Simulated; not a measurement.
# TlBi2 (P6/mmm): a series of runs

One crystal, TlBi2, is run at these levels: RPBE, revPBE, BLYP, PBE; tasks: relaxation of cell and atoms, single point.

All numbers are computed with an electronic-structure code; they aren't measurements. Logs are shortened: lines on timing, memory, paths and dates and some standing lists are left out, and cuts for length are marked.

### Step 1. The crystal as given

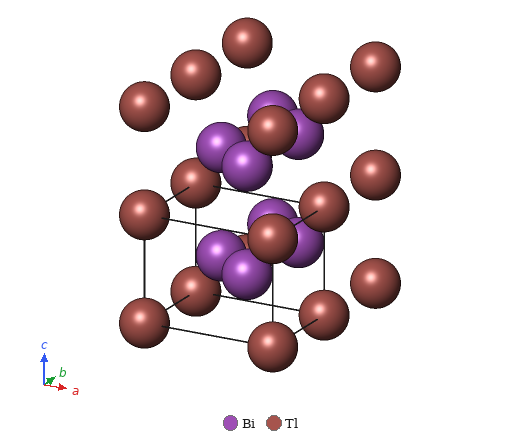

The structure, seen slightly off an axis (bismuth purple, thallium brown).

The cell is a database's computed one.

### Step 2. Relaxation of cell and atoms, RPBE

Contents of input.yaml:

```yaml
crystal:
  lattice:
    - [5.7086645028, 0.0, 0.0]
    - [-2.8543322514, 4.9438484811, 0.0]
    - [0.0, 0.0, 3.39375558]
  atoms:
    - { symbol: Bi, position: [0.3333333333, 0.6666666667, 0.5] }
    - { symbol: Bi, position: [0.6666666667, 0.3333333333, 0.5] }
    - { symbol: Tl, position: [0.0, 0.0, 0.0] }
hamiltonian:
  xc: rpbe
  pseudopotentials: { kind: paw }
kpoints:
  mp_grid: { grid: [6, 6, 8] }
scf:
  occupations: { method: fermi_dirac, width: 0.05 }
output:
  forces: true
  stress: true
relax:
  f_tol: 0.01
  max_steps: 40
  cell: { stress_tol: 0.05 }
```

Potentials or basis: built-in PAW.

Started as:

```bash
dft run input.yaml --threads 2 --pin off --max-ram 5632MiB --backend cpu --events-out ev --progress --plain --runs-dir out
```

The log of the run:

```text
Warning: RAYON_NUM_THREADS=2 ignored (pool sized by the plan → 2); use --threads N
Engine: dft, x86_64-unknown-linux-gnu
Pseudopotentials: kind: paw
Pseudopotential: Bi, paw, valence charge 15, recommended cutoff 420 eV (normal), Bi.paw
Pseudopotential: Tl, paw, valence charge 13, recommended cutoff 420 eV (normal), Tl.paw
Functional definition: RPBE
  parameter kappa = 0.804
  parameter beta = 0.06672455060314922
  exchange = rpbe_x(kappa = kappa, mu = beta*pi^2/3)
  correlation = pbe_c(beta = beta)
Crystal: 3 atoms, lattice volume = 95.781 Å³
Basis set: ecut = 420 eV, 1883 PW (Γ), exchange–correlation on 80×80×48 points (8 copies of the dense FFT grid, shifted against one another)
Bands: 26, of which v1, the nominal top of the filled ones, is band 22 counted from 1 (21 counted from 0)
Symmetry: 24 space group operations
Space group: P6/mmm (ITA 191), of the structure as read, at distance tolerance 4.6e-5 Å
k-points: 35 of 288
Non-local potential: Bi, projectors of the file, l = 0: 2, l = 1: 2, l = 2: 2, l = 3: 2
Non-local potential: Tl, projectors of the file, l = 0: 2, l = 1: 2, l = 2: 2, l = 3: 1
PAW form: soft (Blöchl's): semilocal exchange-correlation on the pseudo side does not see the compensation charge
PAW frozen core: Bi, regenerated for the run's functional, and the local potential with it (the file was generated under x = pbe(κ = 0.804, μ = 0.2195149727645171), c = pbe(β = 0.06672455060314922))
PAW frozen core: Tl, regenerated for the run's functional, and the local potential with it (the file was generated under x = pbe(κ = 0.804, μ = 0.2195149727645171), c = pbe(β = 0.06672455060314922))
PAW one-centre angular grid: Bi, 590 points (default); XC on 64 Gauss nodes
PAW one-centre angular grid: Tl, 590 points (default); XC on 64 Gauss nodes
Initial density: superposition of atomic densities (neutral atoms: chi_scale 0, normalization atom), corrected by the library's trained network
Initial wavefunctions: pseudopotential atomic-orbital guess
Functional: x = rpbe, c = pbe(β = 0.06672455060314922)
SCF iter   1: F=—  HF=-36283.340709 eV  |F-HF|=—  |Δ(HF+E_count)|=         —  Δρ=2.19e-3  dr2=5.72e-3  ethr=1.77e-3  ⟨swp⟩=6.5  Hψ=4266  notcnv=0
preconditioner: auto → Kerker (q_TF=auto, 2.387 Å⁻¹)  [metal: Δε(μ)=0.031 eV  Ē_g=17.482 eV  σ=0.050 eV  W_gap=0.15  n_scr=26 (ndim 8)  ℏωp=24.9 eV  f_vac=0.000  D(μ)=1.95/eV (n_scr^D=8)]
SCF iter   2: F=—  HF=-36283.338647 eV  |F-HF|=—  |Δ(HF+E_count)|=   2.06e-3  Δρ=9.49e-4  dr2=1.55e-3  ethr=1.33e-5  ⟨swp⟩=2.0  Hψ=1908  notcnv=0
SCF iter   3: F=—  HF=-36283.338536 eV  |F-HF|=—  |Δ(HF+E_count)|=   1.11e-4  Δρ=3.39e-4  dr2=2.74e-4  ethr=3.61e-6  ⟨swp⟩=2.1  Hψ=1086  notcnv=0
SCF iter   4: F=—  HF=-36283.338520 eV  |F-HF|=—  |Δ(HF+E_count)|=   1.60e-5  Δρ=7.64e-5  dr2=8.83e-6  ethr=6.38e-7  ⟨swp⟩=2.2  Hψ=1274  notcnv=0
SCF iter   5: F=—  HF=-36283.338522 eV  |F-HF|=—  |Δ(HF+E_count)|=   2.32e-6  Δρ=2.45e-5  dr2=8.17e-7  ethr=2.05e-8  ⟨swp⟩=2.3  Hψ=1308  notcnv=0
SCF iter   6: F=-36283.338522 eV  HF=-36283.338522 eV  |F-HF|=2.27e-9  |Δ(HF+E_count)|=   1.56e-7  Δρ=6.93e-6  dr2=5.60e-8  ethr=2.33e-10  ⟨swp⟩=5.1  Hψ=3731  notcnv=0
SCF 1 converged in 6 iterations: F = -36283.338522 eV  dr2 = 5.60e-8
relax step   1: F+E_penalty+E_count = -36283.33852222 eV  Δ(F+E_penalty+E_count) = +0.000e0 eV  max|allowed force component| = 1.912e-16 eV/Å  Δτ_max = 0.0000 Å  P = +2.339 GPa  Ω = 95.781 Å³  (6 SCF iters, dr2 threshold 1.00e-7 eV, accepted)
Crystal: 3 atoms, lattice volume = 101.805 Å³
Basis set: ecut = 420 eV, 1979 PW (Γ), exchange–correlation on 80×80×48 points (8 copies of the dense FFT grid, shifted against one another)
Initial density: handed on by an earlier stage of this run
Initial wavefunctions: those handed on with the density
iter 1 solved again at ethr=1.01e-5 eV; its pass at ethr=3.10e-3 eV (dr2=4.36e-3 eV) is discarded
SCF iter   1: F=—  HF=-36283.378125 eV  |F-HF|=—  |Δ(HF+E_count)|=         —  Δρ=1.03e-3  dr2=4.89e-3  ethr=1.01e-5  ⟨swp⟩=3.8  Hψ=5964  notcnv=0
preconditioner: auto → Kerker (q_TF=auto, 2.363 Å⁻¹)  [metal: Δε(μ)=0.019 eV  Ē_g=17.283 eV  σ=0.050 eV  W_gap=0.09  n_scr=26 (ndim 8)  ℏωp=24.1 eV  f_vac=0.000  D(μ)=2.09/eV (n_scr^D=8)]
SCF iter   2: F=—  HF=-36283.377488 eV  |F-HF|=—  |Δ(HF+E_count)|=   6.38e-4  Δρ=7.10e-4  dr2=2.41e-3  ethr=1.01e-5  ⟨swp⟩=1.0  Hψ=911  notcnv=0
SCF iter   3: F=—  HF=-36283.376883 eV  |F-HF|=—  |Δ(HF+E_count)|=   6.04e-4  Δρ=1.57e-4  dr2=9.33e-5  ethr=5.62e-6  ⟨swp⟩=2.0  Hψ=1035  notcnv=0
SCF iter   4: F=—  HF=-36283.376872 eV  |F-HF|=—  |Δ(HF+E_count)|=   1.11e-5  Δρ=4.82e-5  dr2=3.57e-6  ethr=2.17e-7  ⟨swp⟩=2.0  Hψ=1061  notcnv=0
SCF iter   5: F=-36283.376873 eV  HF=-36283.376873 eV  |F-HF|=3.89e-8  |Δ(HF+E_count)|=   1.18e-6  Δρ=1.17e-5  dr2=2.45e-7  ethr=6.98e-10  ⟨swp⟩=3.6  Hψ=3983  notcnv=0
SCF 2 converged in 5 iterations: F = -36283.376873 eV  dr2 = 2.45e-7
relax step   2: F+E_penalty+E_count = -36283.37687349 eV  Δ(F+E_penalty+E_count) = -3.835e-2 eV  max|allowed force component| = 2.961e-16 eV/Å  Δτ_max = 0.0000 Å  P = -0.084 GPa  Ω = 101.805 Å³  energy of the carried Pulay correction = -1.328e-3 eV  (5 SCF iters, dr2 threshold 3.00e-7 eV, accepted)
Crystal: 3 atoms, lattice volume = 101.603 Å³
Basis set: ecut = 420 eV, 1955 PW (Γ), exchange–correlation on 80×80×48 points (8 copies of the dense FFT grid, shifted against one another)
iter 1 solved again at ethr=1.40e-7 eV; its pass at ethr=3.10e-3 eV (dr2=6.03e-5 eV) is discarded
SCF iter   1: F=—  HF=-36283.377363 eV  |F-HF|=—  |Δ(HF+E_count)|=         —  Δρ=4.62e-5  dr2=4.87e-6  ethr=1.40e-7  ⟨swp⟩=3.0  Hψ=5368  notcnv=0
preconditioner: auto → Kerker (q_TF=auto, 2.364 Å⁻¹)  [metal: Δε(μ)=0.024 eV  Ē_g=17.281 eV  σ=0.050 eV  W_gap=0.12  n_scr=26 (ndim 8)  ℏωp=24.2 eV  f_vac=0.000  D(μ)=2.09/eV (n_scr^D=8)]
SCF iter   2: F=—  HF=-36283.377331 eV  |F-HF|=—  |Δ(HF+E_count)|=   3.18e-5  Δρ=3.00e-5  dr2=2.27e-6  ethr=1.13e-8  ⟨swp⟩=1.0  Hψ=910  notcnv=0
SCF iter   3: F=-36283.377331 eV  HF=-36283.377331 eV  |F-HF|=3.81e-9  |Δ(HF+E_count)|=   2.96e-7  Δρ=4.17e-6  dr2=2.92e-8  ethr=4.94e-10  ⟨swp⟩=3.9  Hψ=3888  notcnv=0
SCF 3 converged in 3 iterations: F = -36283.377331 eV  dr2 = 2.92e-8
relax step   3: F+E_penalty+E_count = -36283.37733063 eV  Δ(F+E_penalty+E_count) = -4.571e-4 eV  max|allowed force component| = 3.084e-16 eV/Å  Δτ_max = 0.0000 Å  P = -0.008 GPa  Ω = 101.603 Å³  energy of the carried Pulay correction = -1.287e-3 eV  (3 SCF iters, dr2 threshold 2.12e-7 eV, accepted)
Crystal: 3 atoms, lattice volume = 101.571 Å³
iter 1 solved again at ethr=1.17e-7 eV; its pass at ethr=3.10e-3 eV (dr2=5.02e-5 eV) is discarded
SCF iter   1: F=—  HF=-36283.377488 eV  |F-HF|=—  |Δ(HF+E_count)|=         —  Δρ=3.59e-5  dr2=1.99e-6  ethr=1.17e-7  ⟨swp⟩=3.1  Hψ=5368  notcnv=0
preconditioner: auto → Kerker (q_TF=auto, 2.364 Å⁻¹)  [metal: Δε(μ)=0.046 eV  Ē_g=17.282 eV  σ=0.050 eV  W_gap=0.23  n_scr=26 (ndim 8)  ℏωp=24.2 eV  f_vac=0.000  D(μ)=2.08/eV (n_scr^D=8)]
SCF iter   2: F=—  HF=-36283.377445 eV  |F-HF|=—  |Δ(HF+E_count)|=   4.25e-5  Δρ=2.38e-5  dr2=9.30e-7  ethr=4.62e-9  ⟨swp⟩=1.3  Hψ=993  notcnv=0
SCF iter   3: F=-36283.377445 eV  HF=-36283.377445 eV  |F-HF|=2.43e-9  |Δ(HF+E_count)|=   1.16e-8  Δρ=3.94e-6  dr2=2.30e-8  ethr=6.95e-11  ⟨swp⟩=4.0  Hψ=4279  notcnv=0
SCF 4 converged in 3 iterations: F = -36283.377445 eV  dr2 = 2.30e-8
relax step   4: F+E_penalty+E_count = -36283.37744528 eV  Δ(F+E_penalty+E_count) = -1.146e-4 eV  max|allowed force component| = 1.789e-16 eV/Å  Δτ_max = 0.0000 Å  P = +0.010 GPa  Ω = 101.571 Å³  energy of the carried Pulay correction = -1.281e-3 eV  (3 SCF iters, dr2 threshold 2.99e-8 eV, accepted)
Initial wavefunctions: pseudopotential atomic-orbital guess (no wavefunctions were taken with the density)
iter 1 solved again at ethr=1.70e-7 eV; its pass at ethr=3.10e-3 eV (dr2=7.33e-5 eV) is discarded
SCF iter   1: F=—  HF=-36283.377240 eV  |F-HF|=—  |Δ(HF+E_count)|=         —  Δρ=3.36e-4  dr2=3.70e-6  ethr=1.70e-7  ⟨swp⟩=3.3  Hψ=6985  notcnv=0
SCF iter   2: F=—  HF=-36283.378255 eV  |F-HF|=—  |Δ(HF+E_count)|=   1.02e-3  Δρ=1.70e-4  dr2=8.92e-7  ethr=8.60e-9  ⟨swp⟩=2.4  Hψ=1293  notcnv=0
SCF iter   3: F=—  HF=-36283.378605 eV  |F-HF|=—  |Δ(HF+E_count)|=   3.50e-4  Δρ=8.57e-6  dr2=9.17e-9  ethr=2.07e-9  ⟨swp⟩=2.1  Hψ=1317  notcnv=0
SCF iter   4: F=—  HF=-36283.378606 eV  |F-HF|=—  |Δ(HF+E_count)|=   7.23e-7  Δρ=9.27e-7  dr2=1.22e-9  ethr=2.13e-11  ⟨swp⟩=2.5  Hψ=1631  notcnv=0
SCF iter   5: F=—  HF=-36283.378606 eV  |F-HF|=—  |Δ(HF+E_count)|=   3.27e-9  Δρ=2.87e-7  dr2=1.94e-10  ethr=2.84e-12  ⟨swp⟩=2.5  Hψ=1325  notcnv=0
SCF iter   6: F=-36283.378606 eV  HF=-36283.378606 eV  |F-HF|=2.91e-11  |Δ(HF+E_count)|=  1.75e-10  Δρ=9.69e-8  dr2=1.36e-11  ethr=1.00e-12  ⟨swp⟩=5.3  Hψ=4697  notcnv=0
SCF 5 converged in 6 iterations: F = -36283.378606 eV  dr2 = 1.36e-11
relax step   5: F+E_penalty+E_count = -36283.37860570 eV  Δ(F+E_penalty+E_count) = -1.160e-3 eV  max|allowed force component| = 1.604e-16 eV/Å  Δτ_max = 0.0000 Å  P = +0.002 GPa  Ω = 101.571 Å³  stress off target by 2.90e-3 GPa  SCF on the basis re-selected at this cell (its energy is not comparable with the rows above)  (6 SCF iters)
basis re-selected at this cell: Δ(F+E_penalty+E_count) = -1.160e-3 eV, ΔP = -0.008 GPa vs the last step (what re-selecting the basis moved, of the pressure what is left beyond the Pulay correction that the steps carried, after the strain that the cell walked since its last selection, with what the two solves' SCF thresholds leave and, on support functions, any second-order correction that the steps lacked; it is no measure of the basis error at this ecutwfc). This SCF's stress stands 2.90e-3 GPa from its target on what of the cell is left free (relax.cell.stress_tol is 5.00e-2 GPa) and its largest allowed force component is 1.60e-16 eV/Å (relax.f_tol is 1.00e-2 eV/Å): within both
SCF converged after 6 iterations
Free energy (F): -36283.378606 eV
Harris-Foulkes:  -36283.378606 eV  (|F-HF|=2.91e-11)
Internal energy: -36283.362493 eV  (E = F + TS)
E sigma→0 (E₀):  -36283.370549 eV
Entropy (-TS):   -0.016113 eV (-5.371 meV/atom)
Fermi energy:    9.930821 eV
--- Per-component energies (eV) ---
  E_band       = -218.097856
  E_kinetic    = 934.893835
  E_local      = -3930.888627  (includes V_loc(G=0)·N_el)
  E_nonlocal   = 1435.917056
  E_hartree    = 1306.490782
  E_xc         = -533.361277
  E_vxc        = -428.714286  (∫ρ·V_xc dr)
  E_paw        = -31535.166486  (= ΣΔE_a)
  E_vpaw       = -842.286646  (= ΣTr[D̂ρ^β])
  E_aug_tail   = -0.000793  (compensation charges beyond the density's cutoff)
  E_ewald      = -3961.461785
  E_core_change = 0.214801  (= ΣΔE_core)
  E_smearing   = -0.016113  (= −TS)
  E_closure    = 0.000000  (closes the sum)
  Σ components = -36283.378606   (vs F -36283.378606, Δ=0.00e0)
--- Forces (eV/Å), atoms counted from 1 ---
  atom   1  Bi     0.00000000     0.00000000     0.00000000
  atom   2  Bi    -0.00000000    -0.00000000     0.00000000
  atom   3  Tl     0.00000000    -0.00000000     0.00000000
  max |Σ_I F_I| component: 1.85e-17 eV/Å
--- Stress (GPa, compression-positive) ---
        0.001896       0.000000       0.000000
        0.000000       0.001896       0.000000
        0.000000       0.000000       0.002905
  P = ⅓ Tr σ = 0.0022 GPa (0.022 kbar)
--- Relaxed structure (4 steps of the walk, 4 accepted, 1 SCFs on fresh bases) ---
  F+E_penalty+E_count = -36283.37860570 eV   max|allowed force component| = 1.604e-16 eV/Å   (the final SCF, on the basis selected at the relaxed cell)
  cell:  # Å, volume = 101.5710 Å³
    - [5.8342413776980235, 0.0, 0.0]
    - [-2.9171206888490118, 5.0526012448968105, 0.0]
    - [0.0, 0.0, 3.445644092031853]
  atoms:
    - { symbol: Bi, position: [0.3333333333333333, 0.6666666666666666, 0.5] }
    - { symbol: Bi, position: [0.6666666666666666, 0.3333333333333333, 0.5] }
    - { symbol: Tl, position: [1.4480619523225566e-34, 1.471674419892154e-34, 0.0] }
```

It took 9.8 s on 2 threads of Intel Xeon Platinum 8175M at 2.50GHz (Skylake/Cascade Lake), shared host; peak memory 0.46 GiB.

What came out:

* Free energy: -36283.3786 eV
* Relaxed volume: 33.86 Å³/atom
* Relaxed cell: a = 5.834 Å, b = 5.834 Å, c = 3.446 Å, α = 90.00°, β = 90.00°, γ = 120.00°
* Space group after relaxing (to 0.05 Å): P6/mmm (No. 191)
* Energy gained by relaxing: 13.4 meV/atom
* Ionic steps: 5
* Pressure after relaxing: 0.0 GPa

Step by step:
```csv
step,energy change (eV),largest force (eV/Å),volume (Å³)
1,0.0000,0.0000,95.78
2,-0.0384,0.0000,101.81
3,-0.0388,0.0000,101.60
4,-0.0389,0.0000,101.57
5,-0.0401,0.0000,101.57
```

Final structure:
```xyz
3
Lattice="5.8342 0.0000 0.0000 -2.9171 5.0526 0.0000 0.0000 0.0000 3.4456" Properties=species:S:1:pos:R:3 pbc="T T T"
Bi    0.0000    3.3684    1.7228
Bi    2.9171    1.6842    1.7228
Tl    0.0000    0.0000    0.0000
```

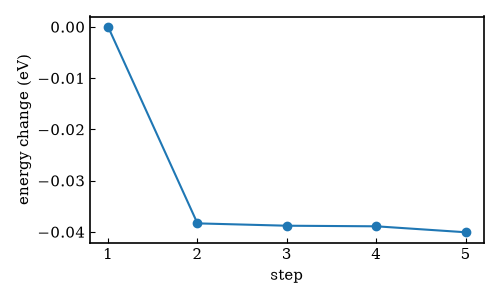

Energy along the run.

Caveat: the plane-wave basis is chosen anew once the cell has moved, so the energies of steps on either side of that aren't comparable; spin-orbit coupling is left out, which moves the levels of the heavy elements; the PAW data sets come from PBE, with cores solved anew for the run's functional, which leaves a small shift of forces and pressure.

### Step 3. Relaxation of cell and atoms, revPBE

input.yaml, as its differences from that of step 2:

```diff
@@ -10,3 +10,3 @@
 hamiltonian:
-  xc: rpbe
+  xc: revpbe
   pseudopotentials: { kind: paw }
```

Potentials or basis: built-in PAW.

Started as:

```bash
dft run input.yaml --threads 2 --pin off --max-ram 5632MiB --backend cpu --events-out ev --progress --plain --runs-dir out
```

The log of the run:

```text
Warning: RAYON_NUM_THREADS=2 ignored (pool sized by the plan → 2); use --threads N
[... 4 set-up lines as earlier in the session ...]
Functional definition: revPBE
  parameter kappa = 1.245
[... 1 set-up line as earlier in the session ...]
  exchange = pbe_x(kappa = kappa, mu = beta*pi^2/3)
[... 1 set-up line as earlier in the session ...]
Crystal: 3 atoms, lattice volume = 95.781 Å³
Basis set: ecut = 420 eV, 1883 PW (Γ), exchange–correlation on 80×80×48 points (8 copies of the dense FFT grid, shifted against one another)
Bands: 26, of which v1, the nominal top of the filled ones, is band 22 counted from 1 (21 counted from 0)
[... 2 set-up lines as earlier in the session ...]
k-points: 35 of 288
[... 9 set-up lines as earlier in the session ...]
Functional: x = revpbe(κ = 1.245, μ = 0.2195149727645171), c = pbe(β = 0.06672455060314922)
SCF iter   1: F=—  HF=-36270.099435 eV  |F-HF|=—  |Δ(HF+E_count)|=         —  Δρ=1.82e-3  dr2=4.33e-3  ethr=1.77e-3  ⟨swp⟩=6.5  Hψ=4257  notcnv=0
preconditioner: auto → Kerker (q_TF=auto, 2.387 Å⁻¹)  [metal: Δε(μ)=0.030 eV  Ē_g=17.460 eV  σ=0.050 eV  W_gap=0.15  n_scr=26 (ndim 8)  ℏωp=24.9 eV  f_vac=0.000  D(μ)=1.95/eV (n_scr^D=8)]
[... 50 lines left out ...]
SCF converged after 6 iterations
Free energy (F): -36270.124196 eV
Harris-Foulkes:  -36270.124196 eV  (|F-HF|=7.28e-12)
Internal energy: -36270.108233 eV  (E = F + TS)
E sigma→0 (E₀):  -36270.116214 eV
Entropy (-TS):   -0.015962 eV (-5.321 meV/atom)
Fermi energy:    10.064624 eV
--- Per-component energies (eV) ---
  E_band       = -212.676303
  E_kinetic    = 935.295984
  E_local      = -3907.482048  (includes V_loc(G=0)·N_el)
  E_nonlocal   = 1436.086801
  E_hartree    = 1297.570083
  E_xc         = -533.290963
  E_vxc        = -429.147560  (∫ρ·V_xc dr)
  E_paw        = -31521.999494  (= ΣΔE_a)
  E_vpaw       = -842.568877  (= ΣTr[D̂ρ^β])
  E_aug_tail   = -0.000800  (compensation charges beyond the density's cutoff)
  E_ewald      = -3976.439786
  E_core_change = 0.151991  (= ΣΔE_core)
  E_smearing   = -0.015962  (= −TS)
  E_closure    = -0.000000  (closes the sum)
  Σ components = -36270.124196   (vs F -36270.124196, Δ=0.00e0)
--- Forces (eV/Å), atoms counted from 1 ---
  atom   1  Bi     0.00000000     0.00000000     0.00000000
  atom   2  Bi    -0.00000000    -0.00000000     0.00000000
  atom   3  Tl     0.00000000    -0.00000000     0.00000000
  max |Σ_I F_I| component: 3.70e-17 eV/Å
--- Stress (GPa, compression-positive) ---
        0.005904       0.000000       0.000000
       -0.000000       0.005904       0.000000
        0.000000       0.000000       0.000994
  P = ⅓ Tr σ = 0.0043 GPa (0.043 kbar)
--- Relaxed structure (4 steps of the walk, 4 accepted, 1 SCFs on fresh bases) ---
  F+E_penalty+E_count = -36270.12419550 eV   max|allowed force component| = 1.480e-16 eV/Å   (the final SCF, on the basis selected at the relaxed cell)
  cell:  # Å, volume = 100.4276 Å³
    - [5.810617051232743, 0.0, 0.0]
    - [-2.9053085256163715, 5.03214197803058, 0.0]
    - [0.0, 0.0, 3.4346137927824656]
  atoms:
    - { symbol: Bi, position: [0.33333333333333337, 0.6666666666666667, 0.5] }
    - { symbol: Bi, position: [0.6666666666666667, 0.33333333333333337, 0.5] }
    - { symbol: Tl, position: [5.065088725760156e-35, 7.412477776662689e-35, 0.0] }
```

Run time: 9.7 s. Hardware: 2 threads of Intel Xeon Platinum 8175M at 2.50GHz (Skylake/Cascade Lake), shared host; peak memory 0.46 GiB.

Results:

| Property | Result |
| --- | --- |
| Free energy | -36270.1242 eV |
| Relaxed volume | 33.48 Å³/atom |
| Relaxed cell | a = 5.811 Å, b = 5.811 Å, c = 3.435 Å, α = 90.00°, β = 90.00°, γ = 120.00° |
| Space group after relaxing (to 0.05 Å) | P6/mmm (No. 191) |
| Energy gained by relaxing | 8.9 meV/atom |
| Ionic steps | 5 |
| Pressure after relaxing | 0.0 GPa |

Step by step:
```csv
step,energy change (eV),largest force (eV/Å),volume (Å³)
1,0.0000,0.0000,95.78
2,-0.0253,0.0000,100.69
3,-0.0256,0.0000,100.46
4,-0.0257,0.0000,100.43
5,-0.0267,0.0000,100.43
```

Final structure:
```xyz
3
Lattice="5.8106 0.0000 0.0000 -2.9053 5.0321 0.0000 0.0000 0.0000 3.4346" Properties=species:S:1:pos:R:3 pbc="T T T"
Bi    0.0000    3.3548    1.7173
Bi    2.9053    1.6774    1.7173
Tl    0.0000    0.0000    0.0000
```

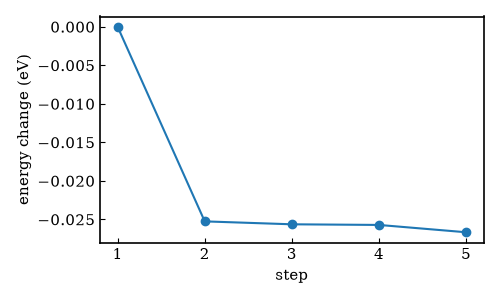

Energy along the run.

Caveat: the plane-wave basis is chosen anew once the cell has moved, so the energies of steps on either side of that aren't comparable; spin-orbit coupling is left out, which moves the levels of the heavy elements; the PAW data sets come from PBE, with cores solved anew for the run's functional, which leaves a small shift of forces and pressure.

[end of part 1 of 2]
